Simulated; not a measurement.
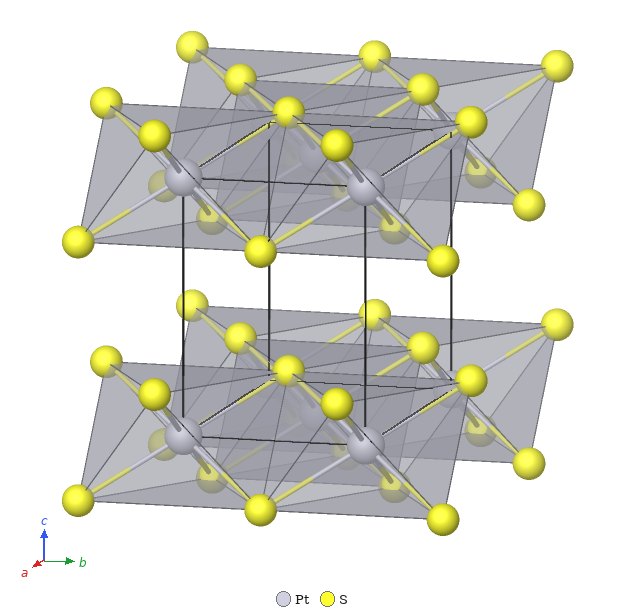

Polyhedral representation of a periodic structure, projected slightly off an axis. The parallelepiped is the conventional unit cell. Some atoms of the next cells are drawn as well.

PtS₂, space group C2/m (No. 12), a = 6.153 Å, b = 3.691 Å, c = 5.123 Å, α = 90.00°, β = 90.00°, γ = 90.00°. It derives from a structure as deposited in the Crystallography Open Database. The cell was then strained or its atoms displaced on purpose. The program was used for an electronic-structure calculation on it.

This one geometry was computed with an electronic-structure code (DFT, plane waves, PAW) at three levels of theory: r2SCAN, HSE06 and PBE.

**Which level gives the highest pressure at this volume, and what does that say about its equilibrium volume?**

Highest: PBE (0.0 GPa), which points to the largest equilibrium volume. Lowest, with the smallest volume: HSE06 (-4.5 GPa). Levels within 0.5 GPa of each other can't be told apart.

**How does the band gap change with the level of theory?**

PBE: a gap of 0.43 eV, indirect; r2SCAN: a gap of 0.59 eV, indirect; HSE06: a gap of 1.07 eV, indirect.

**Collect the results in a table.**

| level | cutoff (eV) | k-mesh of the run's cell | gap (eV) | pressure (GPa) |
| --- | --- | --- | --- | --- |
| r2SCAN | 500 | 12×12×6 | 0.59 | -2.3 |
| HSE06 | 420 | 6×6×4 | 1.07 | -4.5 |
| PBE | 420 | 12×12×6 | 0.43 | 0.0 |

Gaps are taken on the k-mesh or band path of each run.

Wall-clock times with 3 atoms in the input: PBE single point, 4.4 s; r2SCAN single point, 9.9 s; HSE06 single point, 52 s. They ran on 4 threads of Arm Neoverse V1. Launch command: `dft run input.yaml --threads 4 --pin off --max-ram 5529MiB --backend cpu --events-out ev --progress --plain --runs-dir out`. This isn't a like-for-like benchmark. The hosts were shared, and the program was a development build.
